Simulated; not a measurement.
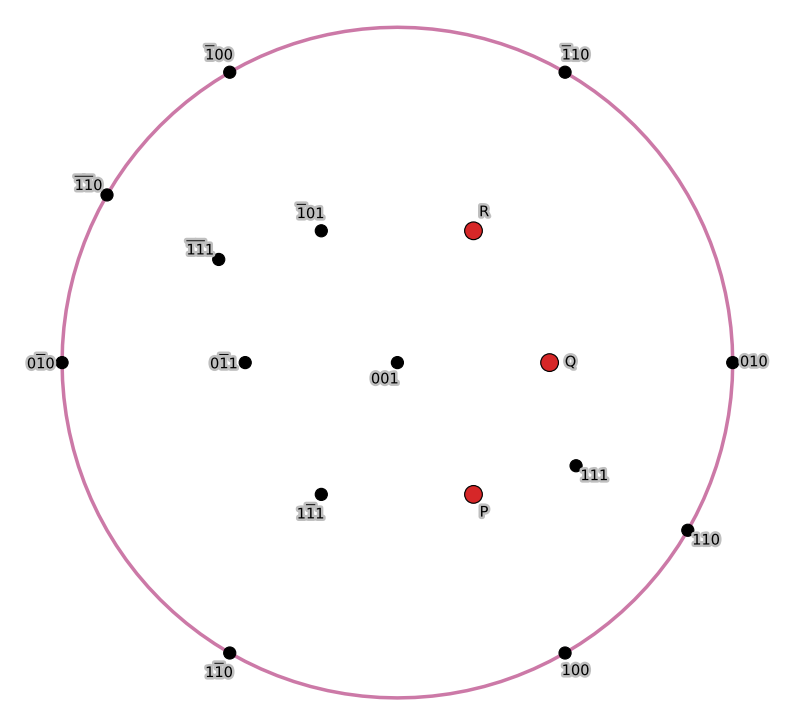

For MoP, a calculation's input that goes back to an entry of the Crystallography Open Database (an earlier step may have relaxed or displaced it): stereographic projection of plane normals (upper hemisphere) centred on (0 0 1). Symmetry computed with spglib at a tolerance of 0.002 Å; standard conventional cell.

a = 3.223 Å, b = 3.223 Å, c = 3.191 Å, α = 90.00°, β = 90.00°, γ = 120.00°.

**Index the poles marked P, Q, R.**

P is (1 0 1), in four indices (1 0 −1 1), 48.8° from the centre; Q is (0 1 1), in four indices (0 1 −1 1), 48.8° from the centre; R is (−1 1 1), in four indices (−1 1 0 1), 48.8° from the centre.

**Which zone does the coloured great circle trace?**

The zone [0 0 1]: its poles satisfy l = 0.

**What is the angle between the normals of (−1 1 1) and (1 1 0), and what are their d_hkl = 1/|g|?**

90.0°; d = 2.101 Å and 1.612 Å.

The PBE single point behind this (18 atoms in its input) needed 3.2 s on 4 threads of Arm Neoverse N1. The host was shared, and the program was a development build.
